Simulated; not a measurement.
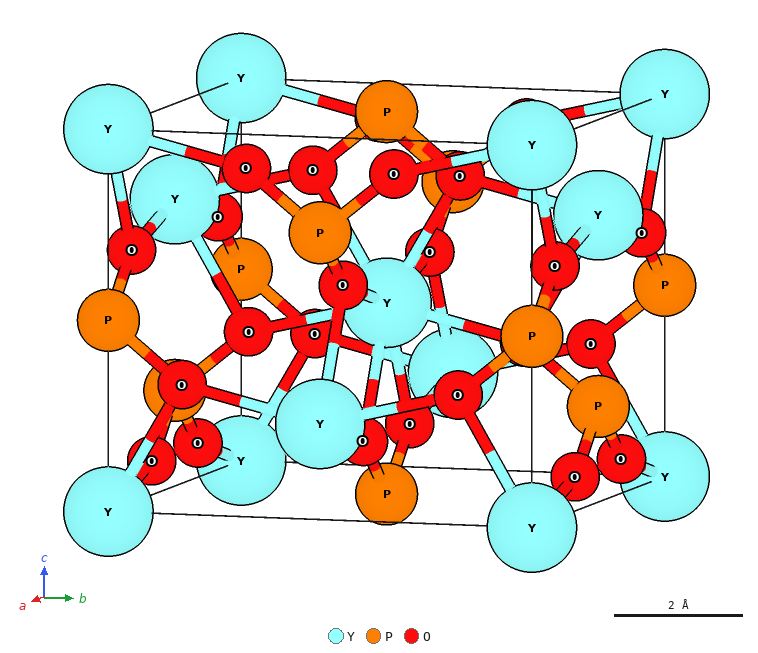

Ball-and-stick drawing of the structure, looking slightly off an axis. The box is the conventional unit cell; atoms on or close to its faces, edges and corners are drawn wherever they repeat.

The composition is YPO$_{4}$.

**Which atoms are bonded to Y?**

Eight O at about 2.3 Å.

**Describe the bonded network.**

The bonds build a three-dimensional framework.

The cell started as a structure listed in the Materials Project. Earlier steps of the study may have refined or changed the cell and positions. It went into a calculation with the program.

Cost: the run behind this (12 atoms in its input) took 8.8 s (wall time) on 8 threads of Arm Neoverse V1, with a peak memory of 0.73 GiB. The host was shared, and the program was a development build.
